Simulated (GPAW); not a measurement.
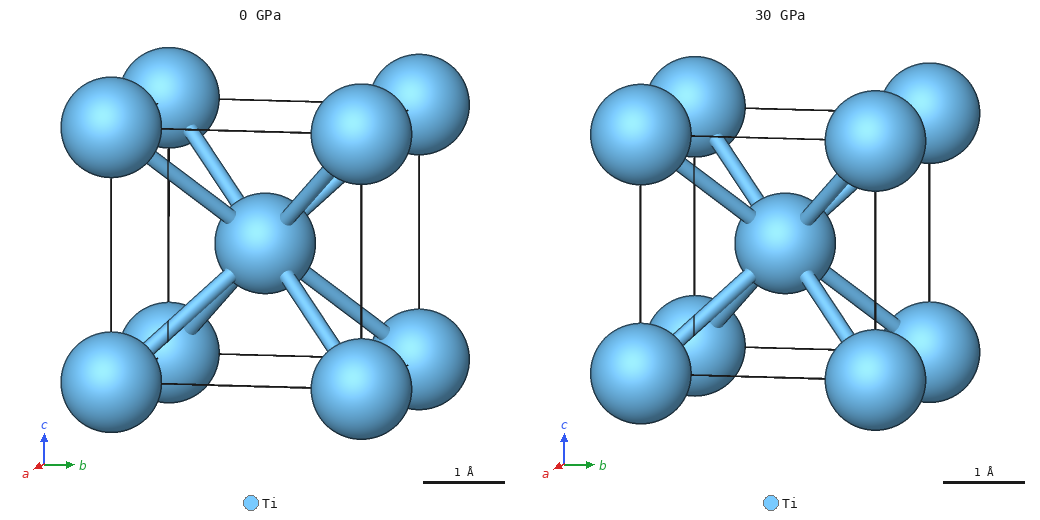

Ti, body-centred cubic (W type), space group Im-3m (No. 229), relaxed (cell and atoms) under a series of hydrostatic pressures; the conventional cell is drawn at the lowest and the highest, to one scale (sticks follow a distance rule). The start was a measured structure from the Crystallography Open Database. This isn't the form of Ti at room conditions, which is hcp.

Alike in all runs: GPAW 26.7.0; functional PBEsol; potentials PAW data sets generated in the run's folder for this functional; cutoff 600 eV; k mesh 11 × 11 × 11 on the run's cell of 1 atom; occupations fermi-dirac, width 0.05 eV; no spin polarisation; no spin-orbit coupling.

```tsv
pressure (GPa)	volume (Å³/atom)	a (Å)
0.0	16.466	3.205
2.0	16.192	3.187
5.0	15.816	3.163
10.0	15.262	3.125
20.0	?	?
30.0	13.580	3.006
```

What equation of state do the given rows imply, and what volume does it predict for the missing row?

Answer. The fit gives V0 = 16.46 Å³/atom, B0 = 117 GPa and B0′ = 3.1, which puts the volume at 20.0 GPa at 14.33 Å³/atom. The run gave volume 14.341 Å³/atom; a 3.061 Å.

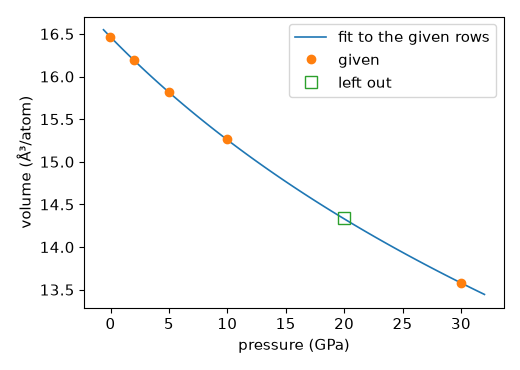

Volume against pressure, with the fit. The structure was kept in its own symmetry, so a change to another phase within this range wouldn't be seen.

Caveat: later steps reuse the first step's grids.

Timing: 6 timed runs behind this (PBEsol cell relaxation) took 39 to 56 s of wall time each (median 41 s), on one thread of Intel Xeon at 2.7 GHz. The hosts were shared with other jobs, which can slow a run.
